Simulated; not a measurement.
Read the following structure.

```
In Ga As
1.0
     4.16338    0.00000    0.00000
    -2.08169    3.60559    0.00000
     0.00000    0.00000   20.48012
In Ga As
3 3 6
Cartesian
  0.0000 2.4037 0.8646
  0.0000 0.0000 7.6913
  2.0817 1.2019 14.5180
  2.0817 1.2019 4.2703
  0.0000 2.4037 11.0970
  0.0000 0.0000 17.9237
  2.0817 1.2019 6.7176
  0.0000 2.4037 3.5076
  0.0000 2.4037 13.5443
  0.0000 0.0000 10.3343
  0.0000 0.0000 20.3710
  2.0817 1.2019 17.1610
```

**Characterise the structure given above.**

Its composition is InGaAs$_{2}$. Its lattice is rhombohedral (trigonal R), its space group R3m (No. 160). Atoms per cell: 12 (3 In, 3 Ga, 6 As). The polyhedra are GaAs4 tetrahedra and InAs4 tetrahedra; they share corners. Each In atom has four As in a tetrahedral arrangement at 2.59 to 2.64 Å around it. Ga is coordinated by four As in a tetrahedral arrangement at 2.45 to 2.52 Å. As takes two kinds of site: 3a with three In and one Ga in a tetrahedral arrangement (2.59 Å to In, 2.45 Å to Ga); 3a with three Ga and one In in a tetrahedral arrangement (2.52 Å to Ga, 2.64 Å to In). The bonds build a three-dimensional framework.

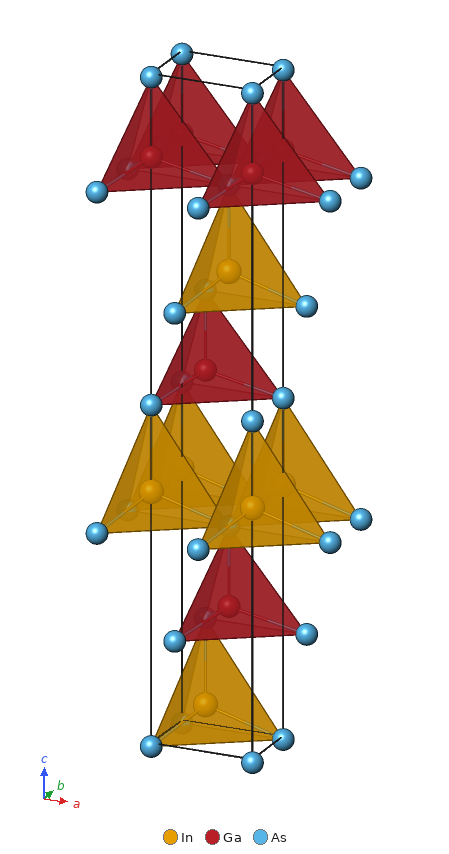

The image is a polyhedral drawing of a crystal, viewed slightly off an axis. The conventional unit cell is drawn as a box. Some atoms of the next cells are drawn as well.

The cell started as a structure listed in the Materials Project. The picture shows the end point of a geometry optimisation with DFT r2SCAN, scalar-relativistic, plane waves, PAW.

Time and hardware: a run of the r2SCAN cell relaxation behind this (4 atoms in its input) took 2.7 min (wall time) on one thread of Intel Xeon 6975P-C (Granite Rapids), with a peak memory of 1.1 GiB. The command was `dft run input.yaml --threads 1 --pin off --max-ram 2560MiB --backend cpu --events-out ev --progress --plain --runs-dir out`. The host was shared, so the time is rough. The program was a development build.
